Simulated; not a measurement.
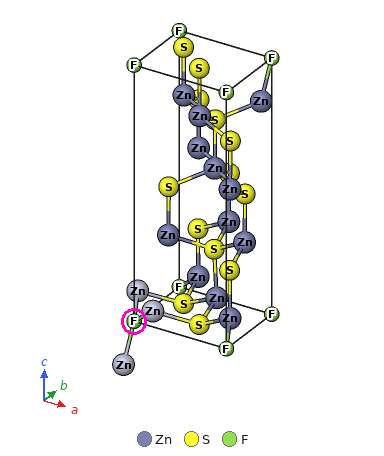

Ball-and-stick drawing of the structure, looking slightly off an axis. Thin lines show the simulation cell, with boundary atoms drawn in all their periodic places. The neighbours of the ringed atom that lie outside the box are added in fainter colours.

The composition is Zn₁₂S₁₁F.

Q: What is S bonded to?

A: Four Zn in a tetrahedral arrangement.

Q: Describe the circled atom and its bonds.

A: It is the only fluorine atom in the cell, bonded to three Zn in a trigonal planar arrangement.

Q: Does the bonding give isolated units, chains, sheets or a framework?

A: The bonds build a three-dimensional framework.

Source of the structure: a structure as deposited in the Crystallography Open Database, repeated into a supercell with a point defect put in. The atoms were relaxed in a fixed cell with DFT, PBE, plane-wave PAW, scalar-relativistic.

Timing: a run of the calculation behind this (24 atoms in its input) needed 2.8 min of wall time on 4 threads of Intel Xeon 6975P-C (Granite Rapids), with a peak memory of 2.4 GiB. The host was shared, so the time is rough. The program was a development build.
